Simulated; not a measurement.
The structure in question:

```xyz
12
Lattice="5.9349 0.0000 0.0000 -2.9674 5.1398 0.0000 0.0000 0.0000 6.7903" Properties=species:S:1:pos:R:3 pbc="T T T"
Ba    3.8850    0.0000    5.6586
Ba    3.9924    3.3645    1.1317
Ba    1.0249    1.7752    3.3952
Zn    3.4733    0.0000    2.2634
Zn   -1.7367    3.0080    4.5269
Zn    1.2308    2.1318    0.0000
O     2.1338    0.6236    0.8303
O     4.3280    1.5361    3.0937
O     2.4406    2.9801    5.3572
O    -0.5268    2.1597    5.9600
O    -0.8337    4.5162    3.6966
O     1.3605    3.6037    1.4331
```

What would you see if this were drawn?

Answer. Formula: BaZnO₂. It belongs to space group P3_121 (No. 152) and has a primitive hexagonal lattice. It has 12 atoms to the cell (3 Ba, 3 Zn, 6 O).

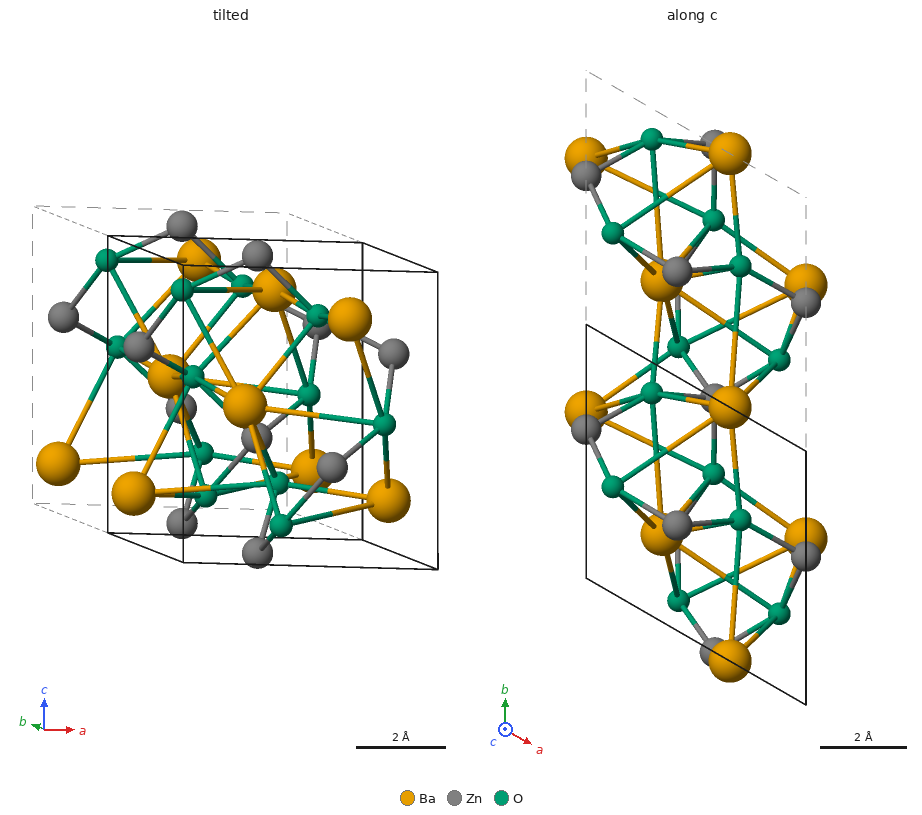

A ball-and-stick picture of a crystal structure, seen slightly off an axis and along the c axis. 1×2×1 cells are drawn; the solid outline is the conventional unit cell. Colours: barium orange, zinc grey, oxygen teal.

Origin of the cell: a structure as deposited in the Crystallography Open Database. The picture shows the end point of a geometry optimisation with DFT PBE, scalar-relativistic, plane waves, PAW.

Run time: the PBE cell relaxation behind this (12 atoms in its input) took 77 s (wall time) on 2 threads (processor not recorded). The program was a development build.
